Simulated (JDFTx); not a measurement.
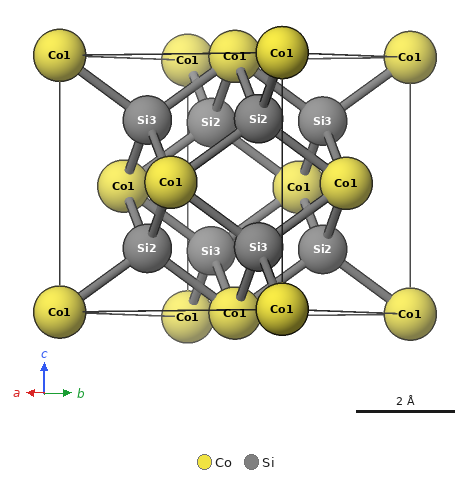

Fig. 1: The input geometry (ball-and-stick view of the cell 4 times as large as that of the calculation, set on its symmetry axes, seen at an oblique angle; atoms are numbered from 1 in the order of the input). Near neighbours in the crystal (not all of them lie inside the picture): Co has 8 Si at 2.27 Å; Si has 4 Co at 2.27 Å.

**CoSi2: single-point calculation at one volume of an equation of state**

- system: CoSi2 (3 atoms in the cell)
- method: Kohn-Sham DFT of a periodic cell, PBEsol, PseudoDojo-SR-PBEsol-0.4.1-standard, spin-polarised (JDFTx 1.7.0 (patched build))

The structure derives from an entry of the Crystallography Open Database. It belongs to a series of runs on one base structure; here: volume scaled by 0.94.

### The program's output
```
*************** JDFTx 1.7.0 (patched build) ***************

Input parsed successfully to the following command list (including defaults):
[... the input with its defaults ...]

---------- Setting up symmetries ----------

Found 48 point-group symmetries of the bravais lattice
Found 48 space-group symmetries with basis
Applied RMS atom displacement 0 bohrs to make symmetries exact.

---------- Initializing the Grid ----------
R =
[            0      4.95738      4.95738  ]
[      4.95738            0      4.95738  ]
[      4.95738      4.95738            0  ]
unit cell volume = 243.661
G =
[  -0.633721   0.633721   0.633721  ]
[   0.633721  -0.633721   0.633721  ]
[   0.633721   0.633721  -0.633721  ]
Minimum fftbox size, Smin = [  64  64  64  ]
Chosen fftbox size, S = [  64  64  64  ]

---------- Initializing tighter grid for wavefunction operations ----------
R =
[            0      4.95738      4.95738  ]
[      4.95738            0      4.95738  ]
[      4.95738      4.95738            0  ]
unit cell volume = 243.661
G =
[  -0.633721   0.633721   0.633721  ]
[   0.633721  -0.633721   0.633721  ]
[   0.633721   0.633721  -0.633721  ]
Minimum fftbox size, Smin = [  44  44  44  ]
Chosen fftbox size, S = [  48  48  48  ]

---------- Exchange Correlation functional ----------
Initalized PBEsol GGA exchange.
Initalized PBEsol GGA correlation.

---------- Setting up pseudopotentials ----------
Width of ionic core gaussian charges (only for fluid interactions / plotting) set to 0

Reading pseudopotential file 'pseudo/Co.upf':
  'Co' pseudopotential, 'PBESOL' functional
  Generated using ONCVPSP code by D. R. Hamann
  17 valence electrons, 4 orbitals, 6 projectors, 1001 radial grid points, with lMax = 2
    3S    l: 0   occupation:  2.0   eigenvalue: -3.753490
    3P    l: 1   occupation:  6.0   eigenvalue: -2.407467
    3D    l: 2   occupation:  7.0   eigenvalue: -0.302441
    4S    l: 0   occupation:  2.0   eigenvalue: -0.201732
  Core radius for overlap checks: 1.60 bohrs.

Reading pseudopotential file 'pseudo/Si.upf':
  'Si' pseudopotential, 'PBESOL' functional
  Generated using ONCVPSP code by D. R. Hamann
  4 valence electrons, 2 orbitals, 6 projectors, 1001 radial grid points, with lMax = 2
    3S    l: 0   occupation:  2.0   eigenvalue: -0.395742
    3P    l: 1   occupation:  2.0   eigenvalue: -0.149099
  Core radius for overlap checks: 1.86 bohrs.

Initialized 2 species with 3 total atoms.

Folded 1 k-points by 9x9x9 to 729 k-points.

---------- Setting up k-points, bands, fillings ----------
Reduced to 35 k-points under symmetry.
Computing the number of bands and number of electrons
Calculating initial fillings.
nElectrons:  25.000000   nBands: 20   nStates: 70

----- Setting up reduced wavefunction bases (one per k-point) -----
average nbasis = 3869.711 , ideal nbasis = 3870.277

---------- Setting up ewald sum ----------
Optimum gaussian width for ewald sums = 2.104428 bohr.
Real space sum over 1331 unit cells with max indices [  5  5  5  ]
Reciprocal space sum over 3375 terms with max indices [  7  7  7  ]

---------- Allocating electronic variables ----------
Initializing wave functions:  linear combination of atomic orbitals
Note: number of bands (20) exceeds available atomic orbitals (18)
Co (M=2) pseudo-atom majority spin occupations:   s ( 1 0.5 )  p ( 3 )  d ( 5 )
Co (M=2) pseudo-atom minority spin occupations:   s ( 1 0 )  p ( 3 )  d ( 3.5 )
Si pseudo-atom occupations:   s ( 2 )  p ( 2 )
	FillingsUpdate:  mu: +0.994171109  nElectrons: 25.000000  magneticMoment: [ Abs: 0.09951  Tot: +0.09436 ]
LCAOMinimize: Iter:   0  F: -146.3677500643936185  |grad|_K:  8.941e-03  alpha:  1.000e+00
	FillingsUpdate:  mu: +0.990693607  nElectrons: 25.000000  magneticMoment: [ Abs: 0.11063  Tot: +0.10600 ]
LCAOMinimize: Iter:   1  F: -146.5370554893390818  |grad|_K:  8.707e-03  alpha:  7.584e-02  linmin: -5.560e-02  cgtest:  9.435e-01
LCAOMinimize: 	Wrong curvature in test step, increasing alphaT to 2.275226e-01.
[... 39 lines of inner loops ...]
LCAOMinimize: Iter:  17  F: -150.1892257704481608  |grad|_K:  3.873e-06  alpha:  3.786e-01  linmin:  2.331e-04  cgtest:  6.041e-03
	FillingsUpdate:  mu: +0.575185286  nElectrons: 25.000000  magneticMoment: [ Abs: 0.02891  Tot: -0.01421 ]
LCAOMinimize: Iter:  18  F: -150.1892259186057288  |grad|_K:  3.668e-06  alpha:  7.065e-01  linmin:  9.867e-05  cgtest:  4.279e-03
LCAOMinimize: Converged (|Delta F|<1.000000e-06 for 2 iters).

-------- Electronic minimization -----------
Will mix electronic density at each iteration.
	FillingsUpdate:  mu: +0.575185286  nElectrons: 25.000000  magneticMoment: [ Abs: 0.02891  Tot: -0.01421 ]
	FillingsUpdate:  mu: +0.539446542  nElectrons: 25.000000  magneticMoment: [ Abs: 0.02891  Tot: -0.01421 ]
SCF: Cycle:  0   F: -150.212899129153811   dF: -2.367e-02   |Residual|: 4.359e-01   |deigs|: 2.246e-01
	FillingsUpdate:  mu: +0.479266035  nElectrons: 25.000000  magneticMoment: [ Abs: 0.01513  Tot: -0.00735 ]
SCF: Cycle:  1   F: -149.921293159331611   dF: +2.916e-01   |Residual|: 5.109e-01   |deigs|: 1.132e-01
	FillingsUpdate:  mu: +0.513646830  nElectrons: 25.000000  magneticMoment: [ Abs: 0.00998  Tot: -0.00515 ]
SCF: Cycle:  2   F: -150.411302083040880   dF: -4.900e-01   |Residual|: 9.142e-02   |deigs|: 7.592e-02
	FillingsUpdate:  mu: +0.513123676  nElectrons: 25.000000  magneticMoment: [ Abs: 0.00652  Tot: +0.00282 ]
SCF: Cycle:  3   F: -150.414215271088864   dF: -2.913e-03   |Residual|: 2.764e-02   |deigs|: 4.418e-03
	FillingsUpdate:  mu: +0.510684616  nElectrons: 25.000000  magneticMoment: [ Abs: 0.00161  Tot: +0.00014 ]
SCF: Cycle:  4   F: -150.415212923290312   dF: -9.977e-04   |Residual|: 9.664e-03   |deigs|: 3.766e-03
	FillingsUpdate:  mu: +0.511789119  nElectrons: 25.000000  magneticMoment: [ Abs: 0.00168  Tot: -0.00059 ]
SCF: Cycle:  5   F: -150.415331152044644   dF: -1.182e-04   |Residual|: 3.071e-03   |deigs|: 1.613e-03
	FillingsUpdate:  mu: +0.511600064  nElectrons: 25.000000  magneticMoment: [ Abs: 0.00042  Tot: -0.00007 ]
SCF: Cycle:  6   F: -150.415347354696422   dF: -1.620e-05   |Residual|: 7.816e-04   |deigs|: 3.023e-04
	FillingsUpdate:  mu: +0.511516888  nElectrons: 25.000000  magneticMoment: [ Abs: 0.00020  Tot: +0.00014 ]
SCF: Cycle:  7   F: -150.415347954276143   dF: -5.996e-07   |Residual|: 5.506e-04   |deigs|: 1.480e-04
	FillingsUpdate:  mu: +0.511566796  nElectrons: 25.000000  magneticMoment: [ Abs: 0.00010  Tot: +0.00005 ]
SCF: Cycle:  8   F: -150.415348459000938   dF: -5.047e-07   |Residual|: 7.494e-05   |deigs|: 7.617e-05
	FillingsUpdate:  mu: +0.511565430  nElectrons: 25.000000  magneticMoment: [ Abs: 0.00003  Tot: +0.00002 ]
SCF: Cycle:  9   F: -150.415348492942570   dF: -3.394e-08   |Residual|: 2.347e-05   |deigs|: 2.860e-05
	FillingsUpdate:  mu: +0.511559988  nElectrons: 25.000000  magneticMoment: [ Abs: 0.00002  Tot: +0.00000 ]
SCF: Cycle: 10   F: -150.415348502145832   dF: -9.203e-09   |Residual|: 6.204e-05   |deigs|: 5.027e-05
	FillingsUpdate:  mu: +0.511564881  nElectrons: 25.000000  magneticMoment: [ Abs: 0.00001  Tot: -0.00000 ]
SCF: Cycle: 11   F: -150.415348512962595   dF: -1.082e-08   |Residual|: 7.442e-06   |deigs|: 4.663e-05
	FillingsUpdate:  mu: +0.511564342  nElectrons: 25.000000  magneticMoment: [ Abs: 0.00000  Tot: +0.00000 ]
SCF: Cycle: 12   F: -150.415348513974664   dF: -1.012e-09   |Residual|: 3.210e-06   |deigs|: 2.224e-05
	FillingsUpdate:  mu: +0.511563566  nElectrons: 25.000000  magneticMoment: [ Abs: 0.00000  Tot: +0.00000 ]
SCF: Cycle: 13   F: -150.415348514376063   dF: -4.014e-10   |Residual|: 5.209e-06   |deigs|: 4.075e-05
	FillingsUpdate:  mu: +0.511563959  nElectrons: 25.000000  magneticMoment: [ Abs: 0.00000  Tot: +0.00000 ]
SCF: Cycle: 14   F: -150.415348514515927   dF: -1.399e-10   |Residual|: 7.840e-07   |deigs|: 2.713e-05
SCF: Converged (|Delta E|<1.000000e-09 for 2 iters).

Setting wave functions to eigenvectors of Hamiltonian

# Stress tensor in Cartesian coordinates [Eh/a0^3]:
[ -0.000266773            0            0  ]
[            0 -0.000266773            0  ]
[            0            0 -0.000266773  ]

# Ionic positions in lattice coordinates:
ion Co   0.000000000000000   0.000000000000000   0.000000000000000 1
ion Si   0.750000000000000   0.750000000000000   0.750000000000000 1
ion Si   0.250000000000000   0.250000000000000   0.250000000000000 1

# Forces in Cartesian coordinates:
force Co   0.000000000000000  -0.000000000000000   0.000000000000000 1
force Si  -0.000000000000000   0.000000000000000  -0.000000000000000 1
force Si  -0.000000000000000  -0.000000000000000   0.000000000000000 1

# Energy components:
   Eewald =      -86.9783720723051346
       EH =       58.1822483076938894
     Eloc =     -154.8440127785047196
      Enl =      -17.6286203293936516
      Exc =      -31.1271439543410047
 Exc_core =       10.9390404893947863
       KE =       71.0418916374731282
-------------------------------------
     Etot =     -150.4149686999826940
       TS =        0.0003798145332284
-------------------------------------
        F =     -150.4153485145159266

IonicMinimize: Iter:   0  F: -150.415348514515927  |grad|_K:        nan
IonicMinimize: None of the convergence criteria satisfied after 0 iterations.

#--- Lowdin population analysis ---
# oxidation-state Co +0.294
# magnetic-moments Co +0.000
# oxidation-state Si +0.020 +0.020
# magnetic-moments Si -0.000 -0.000

Dumping 'run.eigStats' ...
	eMin: -2.962783 at state 0 ( [ +0.000000 +0.000000 +0.000000 ] spin 1 )
	HOMO: +0.511110 at state 46 ( [ +0.000000 +0.111111 -0.222222 ] spin -1 )
	mu  : +0.511564
	LUMO: +0.512053 at state 7 ( [ +0.000000 +0.111111 +0.333333 ] spin 1 )
	eMax: +0.995901 at state 20 ( [ +0.000000 +0.333333 +0.444444 ] spin 1 )
	HOMO-LUMO gap: +0.000944
	Optical gap  : +0.033454 at state 41 ( [ +0.000000 +0.111111 +0.222222 ] spin -1 )
Done!
```

The run was set up as follows.

### The input
```
lattice \
    0.0000000000     4.9573782564     4.9573782564 \
    4.9573782564     0.0000000000     4.9573782564 \
    4.9573782564     4.9573782564     0.0000000000
coords-type Lattice
ion Co     0.0000000000     0.0000000000     0.0000000000 1
ion Si     0.7500000000     0.7500000000     0.7500000000 1
ion Si     0.2500000000     0.2500000000     0.2500000000 1

ion-species pseudo/Co.upf
ion-species pseudo/Si.upf
elec-cutoff 48 384
elec-ex-corr gga-PBEsol
kpoint-folding 9 9 9
elec-smearing Fermi 0.0018374661
elec-n-bands 20
spintype z-spin
initial-magnetic-moments Co 2
elec-initial-magnetization 2 no
electronic-SCF nIterations 100 energyDiffThreshold 1e-09
electronic-minimize nIterations 30 energyDiffThreshold 1e-7
forces-output-coords Cartesian

dump-name run.$VAR
dump End Ecomponents EigStats BandEigs Kpoints Forces Stress ElecDensity Dtot
```

Run as:
```bash
jdftx -c 1 -i CoSi2.in -o CoSi2.out
```

### Key numbers

```json
{"quantity": "outcome", "value": "converged"}
{"quantity": "space group (tolerance 0.01 Å)", "value": "Fm-3m (225)"}
{"quantity": "electrons treated", "value": "25"}
{"quantity": "free energy", "value": "−4093.0101 eV"}
{"quantity": "Fermi energy", "value": "13.920 eV"}
{"quantity": "gap on the k-point mesh", "value": "none (metallic)"}
{"quantity": "net moment of the cell", "value": "0.00 μB"}
{"quantity": "integrated absolute moment", "value": "0.00 μB"}
{"quantity": "pressure", "value": "7.85 GPa"}
{"quantity": "largest force (length of the vector)", "value": "under 0.001 eV/Å"}
{"quantity": "hardware", "value": "1 thread of Arm Neoverse V1, 24 GiB of memory available, shared host"}
{"quantity": "wall time", "value": "9.5 min"}
{"quantity": "peak memory", "value": "0.38 GiB"}
```

The cell is under a pressure of 7.8 GPa at this level, so it is not at its equilibrium volume.
